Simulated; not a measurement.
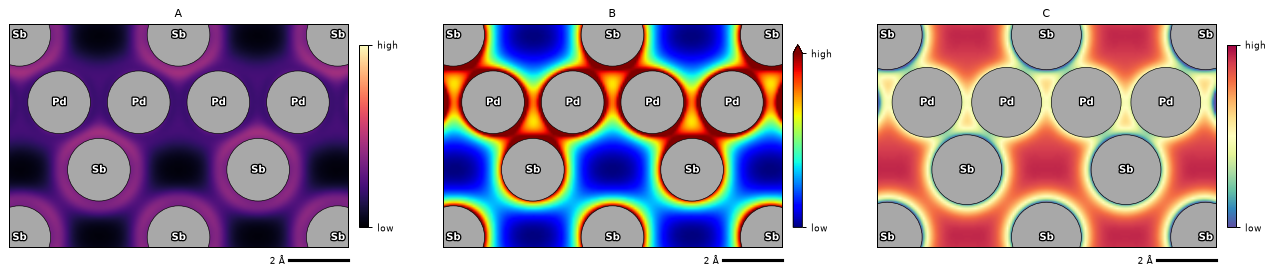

SbPd: 3 fields on the (110) plane of the conventional cell, with unlabelled colour scales. Grey discs cover the atomic cores.

Space group P6₃/mmc; changed on purpose from its base cell (equal strain along all axes, cell held, atoms relaxed: -3.0 %); computed pressure about 14 GPa in this cell.

Method: DFT PBEsol, scalar-relativistic, plane waves, PAW.

> Match the panels to the quantities (electron localisation function, electrostatic potential energy of an electron and valence pseudo-density).

Panel A: electron localisation function. Panel B: valence pseudo-density. Panel C: electrostatic potential energy of an electron (low next to the atoms, rising into the space between them). From the grid: Sb–Pd (2.66 Å): ρ at the midpoint is about 0.41 e/Å³; the ELF is about 0.40 at the midpoint (no localised pair shows between them). Pd–Pd (2.70 Å): ρ at the midpoint is about 0.34 e/Å³; the ELF is about 0.20 at the midpoint (no shared electron pair shows on this line).

Run time: the PBEsol single point behind this (4 atoms in its input) took 18 s (wall time) on one thread of Arm Neoverse V2, with a peak memory of 0.48 GiB. The host was shared, so the time is rough. The program was a development build.
